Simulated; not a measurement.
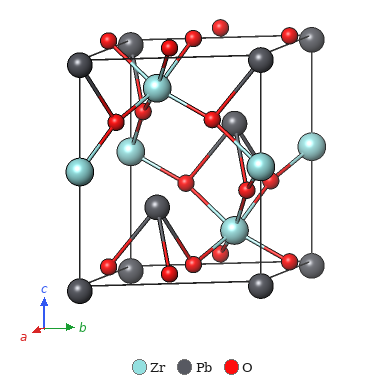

Figure: ball-and-stick view slightly off an axis. The lines enclose the conventional unit cell; boundary atoms appear with their images.

ZrPbO$_{3}$, space group R3m (No. 160), a = 5.73 Å, b = 5.73 Å, c = 6.98 Å, α = 90.00°, β = 90.00°, γ = 120.00°.

Level of theory and settings: DFT PBE, scalar-relativistic, plane waves, PAW, E_cut = 420 eV, k-points about 0.26 Å⁻¹ apart, Gaussian smearing of 0.02 eV, no spin polarisation.

What does the calculation say: metal or gapped?

A semiconductor at this level, with a gap of 2.84 eV on the k-mesh (the true edges may lie between mesh points, so the gap can be somewhat smaller).

Provenance: a structure based on an entry of the Crystallography Open Database. It was relaxed at fixed volume with DFT PBE, scalar-relativistic, plane waves, PAW.

At this level of theory the cell isn't at rest (compressed, at 20 GPa), so its distances can differ from those at equilibrium, the more so the softer the solid.

The PBE fixed-volume relaxation behind this (5 atoms in its input) took 33 s of wall time on one thread of Arm Neoverse V2, with a peak memory of 0.35 GiB. The host was shared with other jobs. The program was a development build.
